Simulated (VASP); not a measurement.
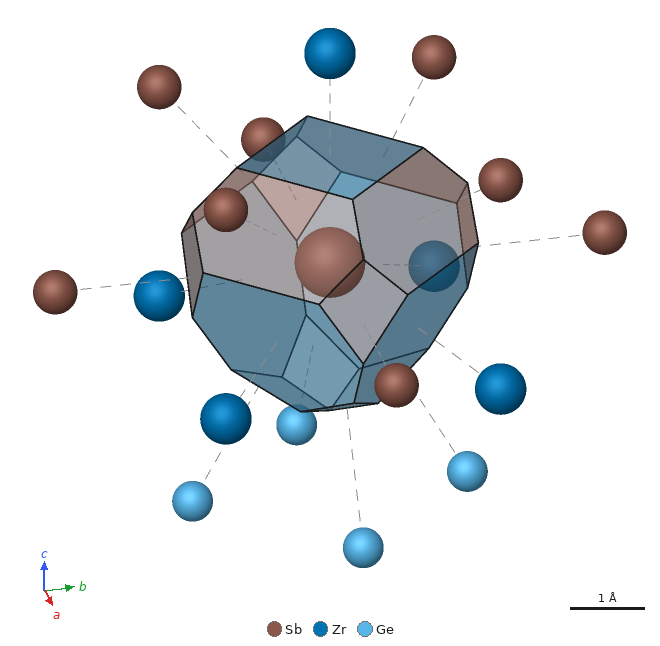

The polyhedron is the computed Voronoi (Dirichlet) cell of the central atom: each face lies in the plane that bisects the line to a neighbour. Central atom: Sb (2c) in ZrGeSb; faces take the colour of the neighbour behind them. Source: a cell listed in the Materials Project, as set up for an electronic-structure calculation.

ZrGeSb, space group P4/nmm:1 (No. 129), a = 3.822 Å, b = 3.822 Å, c = 8.715 Å, α = 90.00°, β = 90.00°, γ = 90.00°

```
site  Wyckoff       x       y       z
  Sb       2c  0.0000  0.5000  0.3883
  Zr       2c  0.0000  0.5000  0.7506
  Ge       2a  0.0000  0.0000  0.0000
```

Q: Give the Voronoi index ⟨n3,n4,n5,n6,…⟩ (numbers of faces with 3, 4, 5, 6 … edges).

A: 17 faces, index ⟨0,9,0,4,4⟩.

Q: Tabulate the neighbours by distance and solid angle.

A:
| neighbour | faces | distance (Å) | solid angle (% of sphere) |
| --- | --- | --- | --- |
| Zr | 4 | 2.96 | 48.1 |
| Zr | 1 | 3.16 | 8.1 |
| Sb | 4 | 3.33 | 29.6 |
| Sb | 4 | 3.82 | 7.8 |
| Ge | 4 | 3.89 | 6.4 |

Run time: the PBE single point behind this (6 atoms in its input) took 2.9 min (wall time) on one MPI rank of AMD EPYC 7R13 (Zen 3). Command: `mpirun -np 1 vasp_std > vasp.out`. The host was shared with other jobs, which can slow a run.
